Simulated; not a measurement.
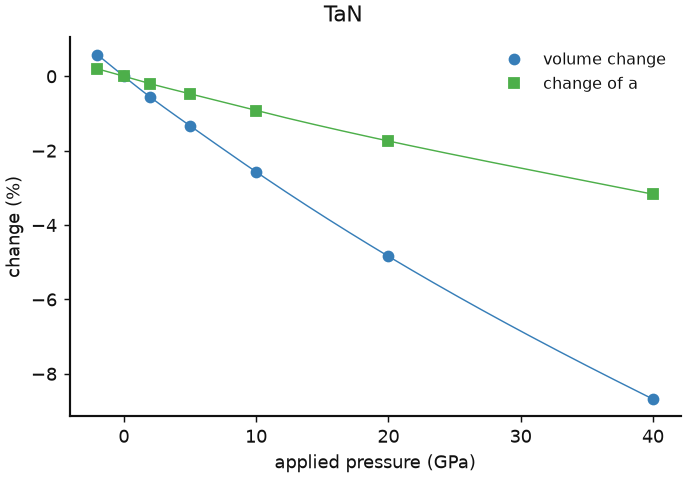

The picture above shows the volume change and change of a against applied pressure for TaN, space group P-6m2 (No. 187).

Cell as given: a = 2.924 Å, b = 2.924 Å, c = 2.871 Å, α = 90.00°, β = 90.00°, γ = 120.00°; 2 atoms.

Computed with an electronic-structure code: volume, enthalpy and cell of a crystal along a series of hydrostatic pressures at zero temperature, keeping its symmetry; changes are against the given cell; the k mesh follows the cell and the gap; plane waves with PAW datasets, Γ-centred k mesh. Level: PBEsol, no spin polarisation.

- wave cutoff: 420 eV
- occupations: Gaussian
- k mesh at zero pressure: 18×18×14
- smearing width at zero pressure: 0.1 eV

The change of b equals the change of a.

Tabulate the plotted points.

| applied pressure (GPa) | volume change (%) | change of a (%) |
| --- | --- | --- |
| −2 | 0.58 | 0.20 |
| 0 | 0.00 | 0.00 |
| 2 | −0.56 | −0.20 |
| 5 | −1.33 | −0.47 |
| 10 | −2.57 | −0.92 |
| 20 | −4.84 | −1.74 |
| 40 | −8.68 | −3.17 |

Timing: 7 timed runs behind this (inputs of 2 atoms) took 29 s to 2.6 min of wall time each (median 30 s), on one thread of Arm Neoverse V2 or Intel Xeon at 2.5 GHz (Skylake/Cascade Lake). Among them: PBEsol cell relaxation, 2.6 min. The hosts were shared, so the times are rough. The program was a development build.
